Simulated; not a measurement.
Cell and atoms:

```
CELL_PARAMETERS angstrom
-1.35461 0.78209 2.01483
-1.35040 3.90314 -2.00904
-4.05541 -0.78209 -2.00904
ATOMIC_POSITIONS crystal
Cu 0.00000 0.00000 0.00000
Cu 0.50000 0.00000 0.50000
Cu 0.50000 0.50000 0.00000
Cu 0.00000 0.50000 0.50000
```

Question: Interpret the file: composition, symmetry and coordination.

Answer: The element is copper. Strictly the space group is R-3m (No. 166, within 0.01 Å). It is a distorted form of a face-centred cubic structure, space group Fm-3m (No. 225) within 0.45 Å: face-centred cubic (Cu type). The cell holds four atoms. Around each Cu lie twelve Cu in a distorted cuboctahedral arrangement at 2.55 to 2.71 Å. The bonds build a three-dimensional framework.

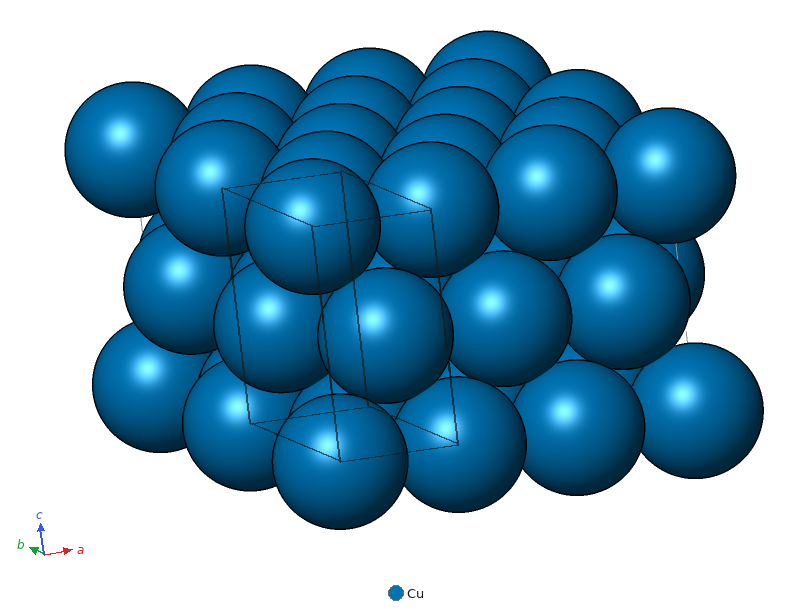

The crystal in a space-filling representation, seen slightly off an axis. The structure is repeated 3×2×1 times; solid lines mark one unit cell. Colours: copper blue.

Provenance: a structure based on an entry of the Crystallography Open Database. It was relaxed with the program, DFT PBE, scalar-relativistic, plane waves, PAW under a constraint or pressure on the cell, so some stress remains.

At this level of theory the run's own cell isn't at rest (stretched, at -7 GPa), so its distances can differ from those at equilibrium, the more so the softer the solid.

Cost: a run of the PBE cell relaxation behind this (4 atoms in its input) took 32 s (wall time) on 8 threads of Arm Neoverse V1, with a peak memory of 0.96 GiB. Command: `dft run input.yaml --threads 8 --pin off --max-ram 20480MiB --backend cpu --events-out ev --progress --plain --runs-dir out`. The host was shared, so the time is rough. The program was a development build.
